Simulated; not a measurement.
# Run report: Hf$_{5}$S$_{9}$, single-point calculation (part 2 of 2)

Hf$_{5}$S$_{9}$ (defect cell, 28 atoms in the cell); DFT, revPBE, dispersion d3bj, plane waves, PAW, no spin polarisation; cutoff 420 eV, 2×2×2 k-mesh, Gaussian smearing of 0.01 eV. The structure derives from a Materials Project entry.

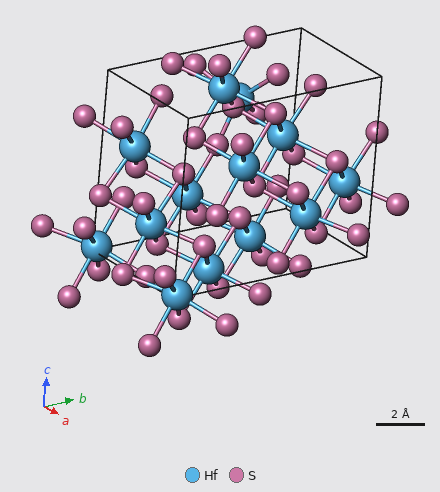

**Figure 1.** The input geometry (ball-and-stick view of the cell of the calculation, seen slightly off an axis; bonded neighbours outside the cell are drawn too). An atom can appear more than once, as a periodic image.

## Output, continued
```
  k-point 1: bands = ["-51.2818", "-51.1923", "-51.1858", "-51.1847", "-51.1212", "-51.1151", "-51.1139", "-51.1083", "-51.0885", "-51.0801", "-20.1234", "-20.0963", "-20.0918", "-19.9757", "-19.9459", "-19.9311", "-19.9224", "-19.9156", "-19.8984", "-19.8890", "-19.8572", "-19.8466", "-19.8342", "-19.8289", "-19.8140", "-19.7997", "-19.7980", "-19.7869", "-19.7792", "-19.7752", "-19.7679", "-19.7669", "-19.7593", "-19.7564", "-19.7489", "-19.7432", "-19.7370", "-19.7224", "-19.7153", "-19.7098",
      "-2.8024", "-2.4324", "-2.3186", "-2.2384", "-1.8517", "-1.6013", "-1.5837", "-1.5551", "-1.4119", "-1.3485", "-1.3353", "-1.3173", "-1.3131", "-1.2812", "-1.2801", "-1.2603", "-1.2379", "-1.2355", "-1.2133", "-1.2081", "-1.2070", "-1.1944", "-1.1896", "-1.1878", "-1.1661", "-1.1299", "-1.1267", "-1.1258", "-1.1237", "-1.1234", "-1.1217", "-1.1183", "-1.1139", "-1.1113", "-1.1104", "-1.1016", "-1.1005", "-1.0950", "-1.0932", "-1.0875",
      "-1.0844", "-1.0725", "-1.0655", "-1.0643", "-1.0630", "-1.0608", "-1.0581", "-1.0570", "-1.0562", "-1.0540", "-1.0516", "-1.0512", "-1.0503", "-1.0484", "-1.0469", "-1.0463", "-1.0456", "-1.0430", "-1.0419", "-1.0405", "-1.0381", "-1.0358", "-1.0324", "-1.0305", "-1.0292", "-1.0268", "-1.0246", "-1.0217", "-1.0197", "-1.0175", "-1.0156", "-1.0144", "-1.0089", "-1.0071", "-1.0062", "-0.9823", "-0.9649", "-0.9592", "-0.9351", "-0.8855",
      "-0.8713", "-0.8130", "-0.7472", "-0.7310", "-0.7279", "-0.6630", "-0.6498", "-0.5747", "5.1878", "5.5726", "5.7534", "5.8035", "5.8908", "5.9228", "6.2341", "6.3062", "6.3418", "6.4804", "6.5440", "6.6962", "6.7303", "6.9411", "6.9504", "7.0143", "7.2499", "7.2663", "7.4263", "7.4600", "7.5407", "7.6267", "7.7765", "7.8398", "7.8941", "7.9458", "7.9846", "8.0087", "8.0797", "8.1235", "8.1466", "8.2239",
      "8.2344", "8.2978", "8.3482", "8.3693", "8.4428", "8.6057", "8.6509", "8.6652", "8.8108", "8.8955", "9.0087", "9.0462", "9.0781", "9.1323", "9.2184", "9.2647", "9.4134", "9.5237", "9.6278", "9.7094", "9.8373", "10.1488", "11.4224", "12.0391", "12.1022", "12.2087", "12.3678", "12.4204", "12.4778", "12.7635", "12.7982", "13.0019", "13.0872", "13.2597", "13.3305", "13.4152", "13.4831", "13.7409", "13.8578", "13.9293",
      "14.0769", "14.2535", "14.3818", "14.5432", "14.5624", "14.6931", "14.7136", "14.7789", "14.9134", "14.9372", "14.9955", "15.0665", "15.0759"]
  k-point 2: bands = ["-51.2818", "-51.1923", "-51.1857", "-51.1847", "-51.1212", "-51.1151", "-51.1140", "-51.1083", "-51.0885", "-51.0801", "-20.1234", "-20.0964", "-20.0918", "-19.9752", "-19.9453", "-19.9325", "-19.9236", "-19.9161", "-19.8983", "-19.8872", "-19.8570", "-19.8471", "-19.8328", "-19.8260", "-19.8164", "-19.8006", "-19.7990", "-19.7888", "-19.7784", "-19.7728", "-19.7676", "-19.7669", "-19.7614", "-19.7559", "-19.7489", "-19.7425", "-19.7355", "-19.7253", "-19.7168", "-19.7072",
      "-2.8024", "-2.4324", "-2.3177", "-2.2395", "-1.8518", "-1.6013", "-1.5832", "-1.5553", "-1.4115", "-1.3489", "-1.3349", "-1.3176", "-1.3130", "-1.2810", "-1.2799", "-1.2605", "-1.2379", "-1.2360", "-1.2133", "-1.2082", "-1.2069", "-1.1944", "-1.1895", "-1.1879", "-1.1663", "-1.1299", "-1.1268", "-1.1257", "-1.1236", "-1.1233", "-1.1218", "-1.1182", "-1.1139", "-1.1113", "-1.1105", "-1.1016", "-1.1005", "-1.0950", "-1.0934", "-1.0874",
      "-1.0839", "-1.0731", "-1.0662", "-1.0643", "-1.0621", "-1.0604", "-1.0581", "-1.0565", "-1.0550", "-1.0536", "-1.0530", "-1.0514", "-1.0500", "-1.0481", "-1.0467", "-1.0456", "-1.0449", "-1.0432", "-1.0417", "-1.0412", "-1.0395", "-1.0348", "-1.0328", "-1.0325", "-1.0308", "-1.0267", "-1.0242", "-1.0216", "-1.0196", "-1.0162", "-1.0156", "-1.0139", "-1.0093", "-1.0065", "-1.0051", "-0.9818", "-0.9646", "-0.9605", "-0.9369", "-0.8862",
      "-0.8701", "-0.8134", "-0.7477", "-0.7302", "-0.7275", "-0.6641", "-0.6493", "-0.5745", "5.1882", "5.5729", "5.7537", "5.8025", "5.8913", "5.9215", "6.2362", "6.3065", "6.3396", "6.4783", "6.5443", "6.6963", "6.7322", "6.9412", "6.9521", "7.0132", "7.2517", "7.2656", "7.4270", "7.4591", "7.5408", "7.6277", "7.7760", "7.8401", "7.8942", "7.9443", "7.9842", "8.0063", "8.0781", "8.1239", "8.1473", "8.2231",
      "8.2357", "8.2995", "8.3475", "8.3693", "8.4421", "8.6062", "8.6498", "8.6684", "8.8076", "8.8957", "9.0072", "9.0443", "9.0809", "9.1332", "9.2189", "9.2671", "9.4133", "9.5231", "9.6278", "9.7103", "9.8367", "10.1489", "11.4209", "12.0370", "12.1065", "12.2070", "12.3699", "12.4202", "12.4761", "12.7668", "12.7977", "12.9998", "13.0882", "13.2572", "13.3278", "13.4121", "13.4899", "13.7399", "13.8592", "13.9306",
      "14.0750", "14.2443", "14.3893", "14.5420", "14.5633", "14.6894", "14.7109", "14.7853", "14.9103", "14.9384", "14.9976", "15.0673", "15.0775"]
  k-point 3: bands = ["-51.2818", "-51.1923", "-51.1858", "-51.1847", "-51.1212", "-51.1151", "-51.1139", "-51.1083", "-51.0885", "-51.0801", "-20.1235", "-20.0961", "-20.0919", "-19.9698", "-19.9454", "-19.9400", "-19.9258", "-19.9215", "-19.8911", "-19.8868", "-19.8588", "-19.8356", "-19.8297", "-19.8240", "-19.8222", "-19.8086", "-19.7975", "-19.7934", "-19.7773", "-19.7722", "-19.7685", "-19.7648", "-19.7576", "-19.7516", "-19.7471", "-19.7449", "-19.7416", "-19.7266", "-19.7204", "-19.7021",
      "-2.8026", "-2.4341", "-2.3044", "-2.2522", "-1.8524", "-1.6016", "-1.5786", "-1.5566", "-1.4109", "-1.3460", "-1.3381", "-1.3169", "-1.3121", "-1.2830", "-1.2799", "-1.2622", "-1.2381", "-1.2351", "-1.2132", "-1.2082", "-1.2067", "-1.1938", "-1.1897", "-1.1885", "-1.1671", "-1.1299", "-1.1268", "-1.1258", "-1.1237", "-1.1234", "-1.1218", "-1.1182", "-1.1142", "-1.1107", "-1.1105", "-1.1017", "-1.1012", "-1.0958", "-1.0930", "-1.0865",
      "-1.0857", "-1.0690", "-1.0649", "-1.0630", "-1.0617", "-1.0605", "-1.0579", "-1.0564", "-1.0554", "-1.0548", "-1.0522", "-1.0512", "-1.0478", "-1.0469", "-1.0465", "-1.0458", "-1.0453", "-1.0433", "-1.0424", "-1.0413", "-1.0387", "-1.0352", "-1.0338", "-1.0323", "-1.0299", "-1.0272", "-1.0254", "-1.0200", "-1.0184", "-1.0172", "-1.0155", "-1.0139", "-1.0100", "-1.0065", "-1.0037", "-0.9841", "-0.9685", "-0.9593", "-0.9379", "-0.8883",
      "-0.8699", "-0.8125", "-0.7525", "-0.7317", "-0.7200", "-0.6653", "-0.6493", "-0.5739", "5.1887", "5.5709", "5.7572", "5.8014", "5.8951", "5.9189", "6.2397", "6.3106", "6.3303", "6.4724", "6.5432", "6.6957", "6.7341", "6.9420", "6.9574", "7.0108", "7.2541", "7.2712", "7.4321", "7.4508", "7.5388", "7.6287", "7.7745", "7.8382", "7.8998", "7.9499", "7.9782", "7.9970", "8.0699", "8.1292", "8.1494", "8.2236",
      "8.2388", "8.3057", "8.3475", "8.3652", "8.4388", "8.6104", "8.6533", "8.6815", "8.8021", "8.8958", "8.9953", "9.0334", "9.0850", "9.1403", "9.2159", "9.2721", "9.4121", "9.5190", "9.6278", "9.7129", "9.8376", "10.1474", "11.4228", "12.0270", "12.1065", "12.2054", "12.3758", "12.4187", "12.4715", "12.7840", "12.8131", "12.9885", "13.0912", "13.2456", "13.3300", "13.4012", "13.5096", "13.7384", "13.8592", "13.9133",
      "14.0778", "14.2212", "14.4136", "14.5540", "14.5567", "14.6874", "14.7069", "14.7876", "14.9034", "14.9388", "14.9963", "15.0751", "15.0786"]
```

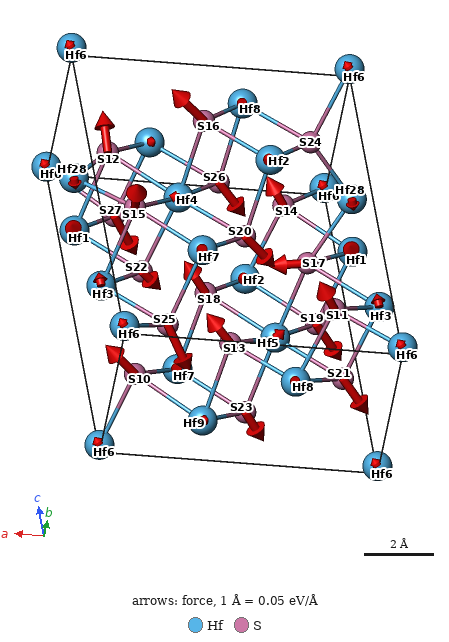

**Figure 2.** Forces on the atoms as red arrows (ball-and-stick view of the cell of the calculation, seen at an oblique angle; atoms are numbered from 1 in the order of the input); the smallest are left out. The largest act on S16, S19, S25, S27 (0.08 eV/Å); S10, S15, S20, S21, S26 (0.07 eV/Å); S12, S13, S18 (0.07 eV/Å); S11, S17, S23 (0.06 eV/Å), among others. The geometry is not a stationary point of this energy.

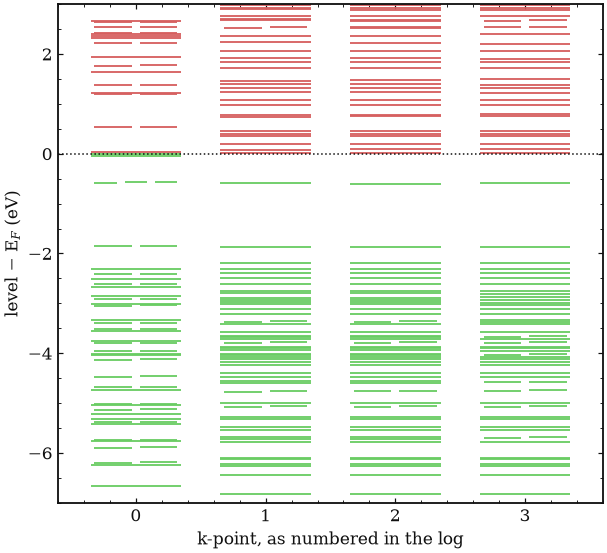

**Figure 3.** Kohn–Sham levels near the Fermi level (dotted) at the few k-points that the log prints; levels within 0.02 eV of each other stand side by side. The system is metallic on the full mesh.

## Summary

| quantity | value |
| --- | --- |
| outcome | converged |
| electrons treated | 368 |
| free energy | −173643.9047 eV |
| Fermi energy | 12.019 eV |
| gap on the k-point mesh | none (metallic) |
| largest force (length of the vector) | 0.083 eV/Å |
| hardware | 4 threads of Arm Neoverse V1, 24 GiB of memory available, shared host |
| wall time | 30 s (CPU time 2 min) |
| peak memory | 2.4 GiB |

Settings noted for this run: hamiltonian.xc set to revpbe (from pbe); basis.ecutwfc removed. Spin–orbit coupling is left out, which matters for Hf.
